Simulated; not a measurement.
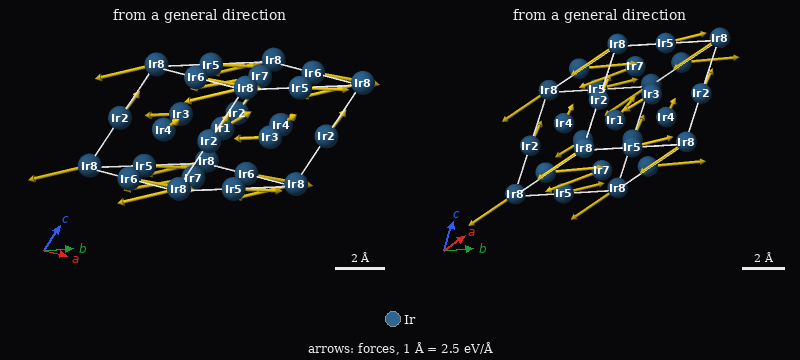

Spheres-only representation of a periodic structure, projected from two general directions. Atoms at the boundary of the cell (the run's own, in a reduced setting) (the box) are drawn once for each face, edge or corner they touch. The arrows are the computed forces on the atoms.

System: Ir. Level of theory and settings: unnamed code, DFT PBE, scalar-relativistic, plane waves, PAW, a 420 eV plane-wave basis, k-points about 0.13 Å⁻¹ apart, Gaussian smearing of 0.15 eV, no spin polarisation.

Are the forces small enough to call this converged?

No. The atoms still feel forces of up to about 6.2 eV/Å, far above a usual threshold of 0.01 to 0.03 eV/Å.

It goes back to a structure as deposited in the Crystallography Open Database. The cell was then strained or its atoms displaced on purpose. An electronic-structure calculation with the program was run on it.

Run time: the PBE single point behind this (8 atoms in its input) took 6.4 min of wall time on 2 threads of Arm Neoverse V2, with a peak memory of 4.4 GiB. The host was shared, and the program was a development build.
